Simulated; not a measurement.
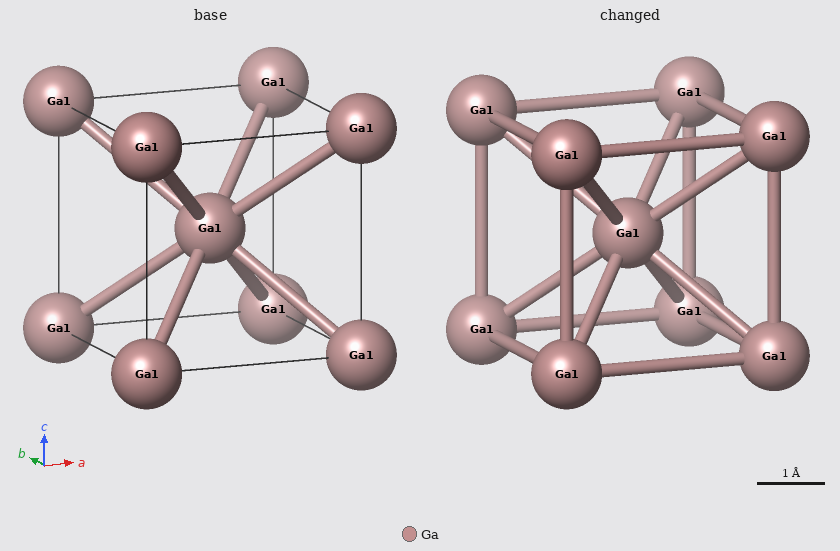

Left: a symmetric starting cell of Ga (made from another compound by putting Ga in place of Tl). Right: the same structure after one change, at the same scale. A ball-and-stick model of the conventional cell (2 times the calculation's cell), seen slightly off an axis. Lengths and directions refer to the drawn axes.

Method: DFT PBE, scalar-relativistic, plane waves, PAW. (plane-wave cutoff 420 eV; k-point mesh 18 × 18 × 18; occupations gaussian; smearing width 0.1 eV; no spin polarisation)

What was changed?

Answer. All lengths are scaled by −3.3 % (volume −9.5 %), the atoms keeping their fractional coordinates. No relaxation follows. The starting cell wasn't computed here and needn't be at equilibrium, so the pressure needn't be due to the change alone.

How do the computed properties respond?

Answer. The pressure is −1.0 GPa (not all of it need come from the change, since the unchanged cell can be under pressure at this level too). All forces vanish by symmetry. Among the bonded contacts that change: Ga–Ga 3.513 → 3.397 Å, Ga–Ga 3.042 → 2.942 Å. The space group stays Im-3m (No. 229).

Timing: the PBE single point behind this took 2.2 s on one thread (processor not recorded). The program was a development build.
